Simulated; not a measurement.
**Run report: B16P17 (charge +1), geometry relaxation (part 3 of 3)**

B16P17 (defect cell, 33 atoms in the cell, total charge +1); DFT PBE, scalar-relativistic, plane waves, PAW, no spin polarisation; cutoff 420 eV, 2×2×2 k-mesh, Gaussian smearing of 0.01 eV. The structure derives from a Materials Project entry. It belongs to a series of runs on one base structure; here: P interstitial, charge +1, atoms relaxed at the host's cell.

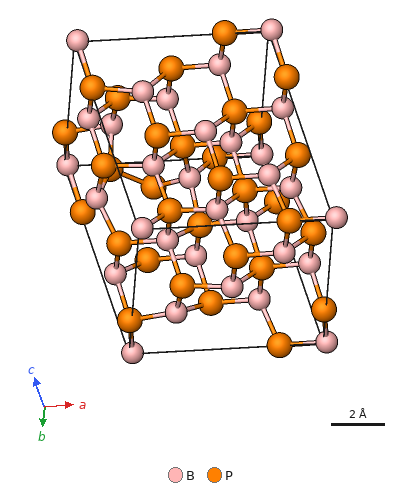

Fig. 1: The geometry at step 4 of the log (ball-and-stick view of the cell of the calculation, seen at an oblique angle).

**Trajectory as extended XYZ (Å, eV, eV/Å), 6 frames, from step=1 to step=6**
```
33
Lattice="-4.5482 -4.5482 -4.5482 -4.5482 4.5482 4.5482 4.5482 4.5482 -4.5482" Properties=species:S:1:pos:R:3:forces:R:3 step=1 energy=-15357.25620
B    -2.2651    0.0079   -2.2254   -0.3868  -0.1690  -0.2120
B    -0.0595    2.3094   -2.2686   -0.0048   0.0903  -0.0301
B     2.2802    4.5465   -2.3296   -0.0228   0.0151   0.0015
B    -2.5852    4.3744   -2.3888    0.9575   0.8527  -0.9235
B    -4.6437    0.1105   -0.0041   -0.1564   0.0725   0.1844
B    -2.2928    2.3098   -0.0762    0.0327   0.0938   0.0073
B     0.1977    4.4119    0.0627   -0.2314   0.4417   0.1317
B    -2.2686    2.3141   -4.5735   -0.0555  -0.0408  -0.0552
B    -0.1005    2.3197   -6.8488    0.2638  -0.1116  -0.5000
B    -0.0846   -0.0014   -4.5634   -0.0948  -0.0887   0.0949
B     1.9563    2.3989   -4.4794    0.0057   0.3946  -0.8193
B    -4.2923    2.4231    2.1345   -0.3138  -0.0053   0.1424
B    -6.8048    0.1102   -2.3403    0.0586   0.0294  -0.1010
B    -4.6076    2.2460   -2.3189   -0.0042  -0.0228  -0.1054
B    -0.0748   -0.0028   -0.1122    0.0359  -0.0369  -0.0218
B    -2.2933   -2.2935   -4.5699    0.0370  -0.1560  -0.0527
P    -1.1980   -1.1832   -3.3786    0.4133   0.4962  -0.2743
P     1.0146    1.1554   -3.4034   -0.0841  -0.2909   0.0782
P     3.3702    3.3759   -3.5038    0.1063   0.2227   0.2000
P    -1.1777    3.4640   -3.4133   -0.1042  -0.0770   0.0984
P    -3.6026   -0.9944   -1.1681    0.5980  -0.3001   0.5632
P    -1.1762    1.1680   -1.1722    0.1151   0.0811   0.1127
P     1.1900    3.3687   -1.1800   -0.0010   0.1175  -0.2897
P    -1.1767    1.1521   -5.7205   -0.0807  -0.1233   0.1041
P    -3.5385   -3.4068   -3.5488   -0.4780  -0.0452   0.4345
P    -3.5426    3.3689   -1.1648   -0.5253  -0.4066   0.6913
P    -0.2324    6.0041   -0.8352   -0.3462  -0.9469  -0.3554
P    -3.3669    1.1558    1.0588    0.0483  -0.1955  -0.0400
P    -1.1743    3.4642    1.0686   -0.1613  -0.0136   0.0088
P    -3.3489    1.1363   -3.3614    0.1782   0.0526   0.1366
P    -3.3216    3.5369    3.3418    0.1703   0.3177   0.0945
P    -5.7245    1.1837   -1.1721   -0.0365   0.0826   0.0010
P    -2.1122   -3.1402   -1.5277    0.0666  -0.3300   0.6947
33
Lattice="-4.5482 -4.5482 -4.5482 -4.5482 4.5482 4.5482 4.5482 4.5482 -4.5482" Properties=species:S:1:pos:R:3:forces:R:3 step=2 energy=-15357.40559
B    -2.2747    0.0041   -2.2315   -0.1474  -0.0809  -0.0874
B    -0.0574    2.3073   -2.2716   -0.0348   0.0713  -0.0188
B     2.2758    4.5551   -2.3267    0.0269  -0.0160  -0.0222
B    -2.5628    4.3801   -2.4093    0.4215   0.4399  -0.5116
B    -4.6502    0.1099    0.0008   -0.0315   0.0124   0.0770
B    -2.2973    2.3096   -0.0760    0.0199   0.0636   0.0126
B     0.1943    4.4017    0.0792   -0.1352   0.2817   0.0210
B    -2.2775    2.3111   -4.5848    0.0126  -0.0135   0.0125
B    -0.0867    2.3289   -6.8516    0.0955  -0.1829  -0.2476
B    -0.0773    0.0101   -4.5731   -0.0981  -0.1024   0.0959
B     1.9744    2.4065   -4.4774   -0.0018   0.2807  -0.5014
B    -4.3117    2.4202    2.1380   -0.2137   0.0869   0.1291
B    -6.8033    0.1145   -2.3394   -0.0078  -0.0348  -0.0864
B    -4.6066    2.2475   -2.3197   -0.0134   0.0306  -0.0642
B    -0.0739    0.0042   -0.1120    0.0041  -0.0524   0.0127
B    -2.2989   -2.2925   -4.5658    0.0724  -0.0621  -0.0674
P    -1.1875   -1.1589   -3.3975    0.1700   0.1629  -0.0941
P     1.0213    1.1558   -3.4064   -0.0534  -0.1339   0.1024
P     3.3789    3.3932   -3.4920    0.0104   0.0217   0.0661
P    -1.1763    3.4482   -3.4231   -0.0810   0.0837   0.0762
P    -3.5830   -1.0008   -1.1433    0.2822  -0.1127   0.1472
P    -1.1795    1.1686   -1.1747    0.0921   0.0740   0.0839
P     1.1864    3.3731   -1.1834    0.0592  -0.0344  -0.1223
P    -1.1737    1.1584   -5.7263   -0.0913  -0.0577   0.0935
P    -3.5497   -3.4039   -3.5341   -0.1343   0.0437   0.1583
P    -3.5419    3.3713   -1.1665   -0.2918  -0.2772   0.3926
P    -0.2397    5.9519   -0.8595    0.0823  -0.4478  -0.1773
P    -3.3744    1.1559    1.0601    0.0494  -0.1082  -0.0503
P    -1.1849    3.4592    1.0750    0.0247   0.0329   0.0076
P    -3.3492    1.1391   -3.3624    0.0349   0.0560   0.0834
P    -3.3279    3.5425    3.3382    0.0873   0.1324   0.1612
P    -5.7262    1.1896   -1.1692   -0.0261  -0.0335   0.0078
P    -2.1160   -3.1667   -1.4965   -0.1837  -0.1240   0.3101
33
Lattice="-4.5482 -4.5482 -4.5482 -4.5482 4.5482 4.5482 4.5482 4.5482 -4.5482" Properties=species:S:1:pos:R:3:forces:R:3 step=3 energy=-15357.49674
B    -2.2785    0.0087   -2.2327    0.0264  -0.0312  -0.0318
B    -0.0648    2.3243   -2.2566    0.0384  -0.0144   0.0176
B     2.2801    4.5574   -2.3252    0.0395   0.0053  -0.0269
B    -2.5776    4.4207   -2.4349   -0.0386  -0.0584  -0.1507
B    -4.6408    0.1141    0.0006   -0.0221  -0.0249   0.0669
B    -2.2813    2.3242   -0.0868   -0.0396  -0.0023  -0.0048
B     0.2214    4.4192    0.1017   -0.0576   0.0765   0.0415
B    -2.2733    2.3166   -4.5703    0.0859   0.0353   0.0274
B    -0.0762    2.3156   -6.8630   -0.0595   0.0513  -0.0574
B    -0.0830    0.0091   -4.5628   -0.0231  -0.0288   0.0317
B     1.9604    2.4292   -4.4565   -0.0661  -0.0684   0.1198
B    -4.3026    2.4319    2.1206   -0.0397  -0.1483  -0.0503
B    -6.8119    0.1048   -2.3347   -0.0027  -0.0367  -0.0709
B    -4.6124    2.2448   -2.3291    0.0465   0.0287  -0.0325
B    -0.0824   -0.0014   -0.1163   -0.0350   0.0052   0.0158
B    -2.2863   -2.3056   -4.5632   -0.0340   0.0340   0.0423
P    -1.1819   -1.1522   -3.3978    0.0352  -0.0423   0.0948
P     1.0041    1.1598   -3.3841   -0.0368   0.1136   0.0139
P     3.3772    3.3962   -3.4889   -0.0445  -0.0094  -0.0643
P    -1.1743    3.4729   -3.4100   -0.0665  -0.0183  -0.0119
P    -3.5729   -1.0014   -1.1434    0.0869  -0.1207  -0.0882
P    -1.1761    1.1748   -1.1740   -0.0090  -0.0394  -0.0103
P     1.2011    3.3680   -1.1739   -0.0740   0.0019  -0.0391
P    -1.1723    1.1607   -5.7176   -0.0680   0.0062   0.0085
P    -3.5647   -3.4049   -3.5449    0.0731  -0.0093   0.1032
P    -3.5516    3.3700   -1.1636    0.0764  -0.0202  -0.0202
P    -0.2385    5.8275   -1.0162   -0.0256   0.0950  -0.1587
P    -3.3521    1.1655    1.0426    0.0922   0.0717  -0.0225
P    -1.1759    3.4692    1.0749   -0.0103  -0.0357   0.0112
P    -3.3434    1.1499   -3.3603   -0.0271   0.0379  -0.0266
P    -3.3315    3.5294    3.3600    0.0073   0.0074   0.0782
P    -5.7240    1.1811   -1.1734   -0.0148   0.0311   0.0256
P    -2.1711   -3.1859   -1.4030    0.1867   0.1089   0.1694
33
Lattice="-4.5482 -4.5482 -4.5482 -4.5482 4.5482 4.5482 4.5482 4.5482 -4.5482" Properties=species:S:1:pos:R:3:forces:R:3 step=4 energy=-15357.50771
B    -2.2746    0.0002   -2.2354   -0.0033   0.0133   0.0139
B    -0.0716    2.3286   -2.2498   -0.0105  -0.0166   0.0362
B     2.2828    4.5554   -2.3303   -0.0039   0.0292   0.0272
B    -2.5820    4.4359   -2.4416    0.0470  -0.0615   0.0237
B    -4.6347    0.1076   -0.0052   -0.0111   0.0162  -0.0175
B    -2.2807    2.3295   -0.0970    0.0091  -0.0182  -0.0155
B     0.2234    4.4347    0.1011   -0.0372  -0.0389  -0.0270
B    -2.2688    2.3207   -4.5646    0.0165  -0.0160  -0.0241
B    -0.0851    2.3183   -6.8732   -0.0194  -0.0107   0.0103
B    -0.0878    0.0063   -4.5601   -0.0007   0.0244  -0.0224
B     1.9451    2.4306   -4.4377   -0.0195  -0.0052  -0.0045
B    -4.2939    2.4307    2.1003    0.0031  -0.0253   0.0017
B    -6.8169    0.1051   -2.3357    0.0078   0.0177   0.0070
B    -4.6133    2.2468   -2.3334    0.0191  -0.0165   0.0284
B    -0.0843   -0.0024   -0.1123    0.0164   0.0157  -0.0109
B    -2.2880   -2.3032   -4.5574   -0.0212  -0.0057  -0.0369
P    -1.1786   -1.1580   -3.3941    0.0060   0.0209  -0.0519
P     0.9894    1.1634   -3.3730    0.0001   0.0213   0.0157
P     3.3735    3.3921   -3.4937   -0.0170   0.0261   0.0369
P    -1.1753    3.4797   -3.4084   -0.0122  -0.0020   0.0048
P    -3.5688   -1.0181   -1.1566   -0.0140   0.0333   0.0538
P    -1.1778    1.1698   -1.1740    0.0003   0.0243  -0.0017
P     1.1970    3.3715   -1.1715    0.0100  -0.0174   0.0084
P    -1.1769    1.1615   -5.7182   -0.0061   0.0070  -0.0022
P    -3.5656   -3.4005   -3.5381    0.0014   0.0327   0.0080
P    -3.5506    3.3740   -1.1718   -0.0111  -0.0313   0.0092
P    -0.2153    5.8312   -1.0459   -0.0123  -0.0175   0.0511
P    -3.3404    1.1653    1.0283   -0.0031   0.0209  -0.0165
P    -1.1800    3.4771    1.0676    0.0123  -0.0028  -0.0061
P    -3.3403    1.1519   -3.3588   -0.0066   0.0203  -0.0035
P    -3.3336    3.5270    3.3639    0.0114   0.0260  -0.0244
P    -5.7250    1.1835   -1.1721   -0.0005  -0.0323   0.0052
P    -2.1582   -3.2218   -1.3340    0.0494  -0.0310  -0.0765
33
Lattice="-4.5482 -4.5482 -4.5482 -4.5482 4.5482 4.5482 4.5482 4.5482 -4.5482" Properties=species:S:1:pos:R:3:forces:R:3 step=5 energy=-15357.50958
B    -2.2751    0.0008   -2.2351    0.0042   0.0067  -0.0001
B    -0.0706    2.3248   -2.2514   -0.0034  -0.0054   0.0024
B     2.2794    4.5563   -2.3289    0.0012  -0.0010   0.0000
B    -2.5720    4.4252   -2.4387   -0.0261   0.0226  -0.0404
B    -4.6379    0.1079   -0.0037    0.0034   0.0004   0.0033
B    -2.2835    2.3249   -0.0939    0.0048  -0.0038  -0.0027
B     0.2157    4.4261    0.0963    0.0236   0.0168   0.0362
B    -2.2690    2.3187   -4.5694   -0.0141  -0.0017  -0.0057
B    -0.0863    2.3183   -6.8705    0.0140  -0.0016   0.0099
B    -0.0862    0.0077   -4.5633    0.0002   0.0012   0.0004
B     1.9466    2.4256   -4.4490   -0.0026  -0.0097   0.0151
B    -4.2990    2.4264    2.1054    0.0113  -0.0096  -0.0145
B    -6.8146    0.1071   -2.3395   -0.0023   0.0007  -0.0044
B    -4.6125    2.2467   -2.3307    0.0053  -0.0003  -0.0131
B    -0.0814    0.0002   -0.1102   -0.0051   0.0040   0.0019
B    -2.2907   -2.3018   -4.5612   -0.0042  -0.0032   0.0080
P    -1.1788   -1.1559   -3.3983   -0.0033  -0.0021   0.0011
P     0.9923    1.1638   -3.3782   -0.0042   0.0014  -0.0004
P     3.3719    3.3931   -3.4929    0.0034  -0.0050  -0.0060
P    -1.1748    3.4731   -3.4115    0.0078  -0.0059   0.0017
P    -3.5709   -1.0150   -1.1535   -0.0073  -0.0026  -0.0140
P    -1.1775    1.1695   -1.1730    0.0005   0.0042   0.0001
P     1.1939    3.3707   -1.1746   -0.0029   0.0065  -0.0025
P    -1.1777    1.1603   -5.7198    0.0014   0.0001  -0.0022
P    -3.5614   -3.3997   -3.5337   -0.0068  -0.0238  -0.0167
P    -3.5487    3.3713   -1.1694   -0.0018   0.0039   0.0116
P    -0.2133    5.8628   -1.0023    0.0068   0.0150  -0.0435
P    -3.3456    1.1639    1.0326   -0.0027   0.0100   0.0057
P    -1.1811    3.4727    1.0683   -0.0026  -0.0065  -0.0055
P    -3.3429    1.1500   -3.3596    0.0042  -0.0224   0.0066
P    -3.3323    3.5320    3.3593    0.0028  -0.0048   0.0085
P    -5.7259    1.1825   -1.1722   -0.0001  -0.0001   0.0020
P    -2.1472   -3.2156   -1.3598   -0.0055   0.0158   0.0573
33
Lattice="-4.5482 -4.5482 -4.5482 -4.5482 4.5482 4.5482 4.5482 4.5482 -4.5482" Properties=species:S:1:pos:R:3:forces:R:3 step=6 energy=-15357.51049
B    -2.2742    0.0003   -2.2346    0.0022  -0.0027   0.0029
B    -0.0720    2.3261   -2.2494   -0.0038   0.0029   0.0006
B     2.2799    4.5567   -2.3294    0.0008   0.0011   0.0029
B    -2.5757    4.4291   -2.4415    0.0064  -0.0033   0.0034
B    -4.6367    0.1076   -0.0045   -0.0025   0.0032   0.0006
B    -2.2824    2.3263   -0.0958    0.0038   0.0028  -0.0012
B     0.2192    4.4293    0.0986   -0.0022  -0.0066  -0.0037
B    -2.2697    2.3190   -4.5687    0.0012  -0.0042  -0.0032
B    -0.0854    2.3185   -6.8716   -0.0025  -0.0029   0.0026
B    -0.0869    0.0085   -4.5630   -0.0005   0.0012  -0.0034
B     1.9444    2.4275   -4.4444    0.0037  -0.0019  -0.0009
B    -4.2975    2.4282    2.1009   -0.0021  -0.0022  -0.0026
B    -6.8154    0.1069   -2.3392    0.0022   0.0032  -0.0005
B    -4.6124    2.2461   -2.3316   -0.0012  -0.0032  -0.0008
B    -0.0823   -0.0003   -0.1108   -0.0016  -0.0050  -0.0024
B    -2.2906   -2.3025   -4.5609    0.0000  -0.0038  -0.0003
P    -1.1788   -1.1558   -3.3989   -0.0044  -0.0004  -0.0047
P     0.9899    1.1648   -3.3754    0.0027  -0.0075   0.0006
P     3.3719    3.3927   -3.4930    0.0024   0.0032   0.0061
P    -1.1751    3.4747   -3.4107   -0.0005   0.0003  -0.0010
P    -3.5702   -1.0164   -1.1542   -0.0028   0.0018  -0.0058
P    -1.1776    1.1696   -1.1729   -0.0009   0.0036  -0.0002
P     1.1944    3.3714   -1.1734    0.0048   0.0006  -0.0029
P    -1.1778    1.1613   -5.7201    0.0019   0.0016  -0.0003
P    -3.5628   -3.4002   -3.5353    0.0007   0.0158   0.0022
P    -3.5495    3.3720   -1.1706   -0.0026  -0.0004   0.0050
P    -0.2102    5.8566   -1.0151   -0.0087  -0.0003   0.0048
P    -3.3439    1.1652    1.0302   -0.0029  -0.0064  -0.0006
P    -1.1805    3.4741    1.0671   -0.0008   0.0006   0.0011
P    -3.3415    1.1493   -3.3585   -0.0002   0.0141  -0.0024
P    -3.3332    3.5309    3.3594    0.0025   0.0020   0.0053
P    -5.7257    1.1822   -1.1724   -0.0013  -0.0031   0.0006
P    -2.1485   -3.2250   -1.3429    0.0061  -0.0044  -0.0018
```

**Key numbers**

- outcome: converged
- electrons treated: 132
- free energy: −15357.5105 eV
- Fermi energy: 9.785 eV
- gap on the k-point mesh: none (metallic)
- final volume: 376.34 Å³
- largest force (length of the vector) at the end: 0.016 eV/Å
- hardware: 4 threads of Intel Xeon (Granite Rapids), 32 GiB of memory available, shared host
- wall time: 18 s (CPU time 68 s)
- peak memory: 1.1 GiB

**Notes**

The cell is charged and computed with a neutralising background, so its energy and pressure depend on the cell and aren't those of a real crystal. The k-point mesh may be coarse for a cell of this size, so the results may not be converged.
